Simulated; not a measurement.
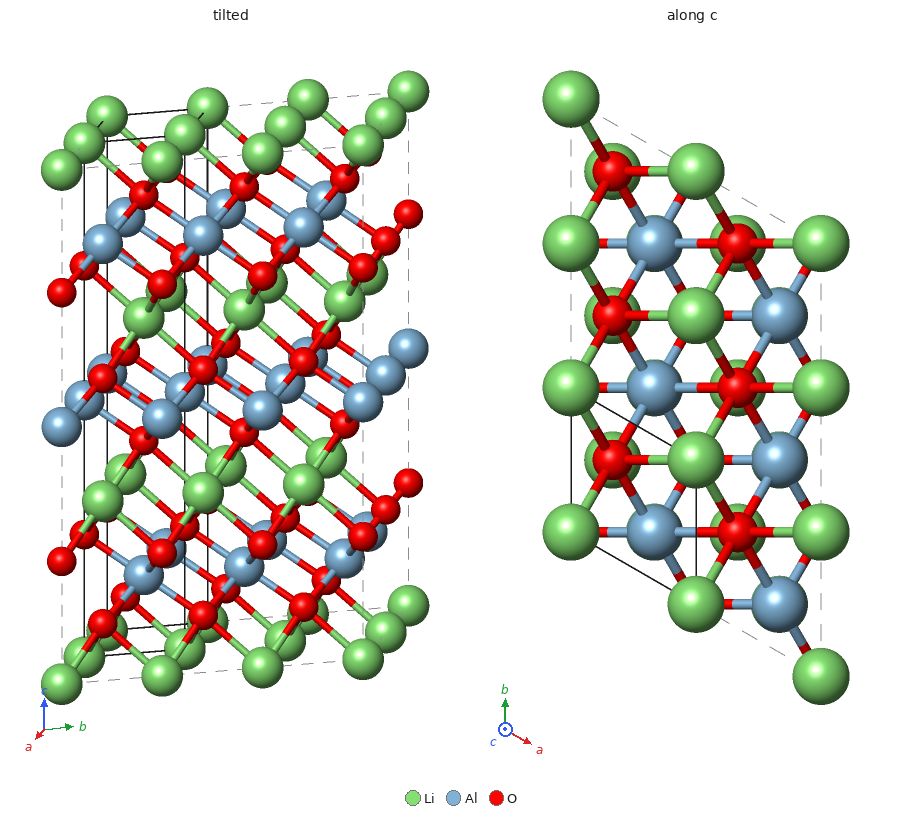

Ball-and-stick drawing of the structure, looking slightly off an axis and along the c axis. The drawing covers 2×3×1 cells, and the solid lines enclose one conventional unit cell.

LiAlO2, space group R-3m (No. 166), a = 2.79 Å, b = 2.79 Å, c = 14.12 Å, α = 90.00°, β = 90.00°, γ = 120.00°.

All computed values are from the program, DFT LDA, scalar-relativistic, plane waves, PAW. Settings: plane-wave cutoff 420 eV, k-points about 0.29 Å⁻¹ apart, Gaussian smearing of 0.05 eV, no spin polarisation.

**Predict the gap.**

An insulator at this level, with a gap of 6.56 eV on the k-mesh (the true edges may lie between mesh points, so the gap can be somewhat smaller).

**How far is the cell from zero pressure?**

The computed pressure is -4.2 GPa (stretched: it would shrink).

Starting structure: a structure listed in the Materials Project. Earlier steps of the study may have refined or changed the cell and positions. The program was used for an electronic-structure calculation on it.

At this level of theory the cell isn't at rest (stretched, at -4 GPa), so its distances can differ from those at equilibrium, the more so the softer the solid.

Time and hardware: the LDA single point behind this (4 atoms in its input) took 2.2 s (wall time) on one thread (processor not recorded). The program was a development build.
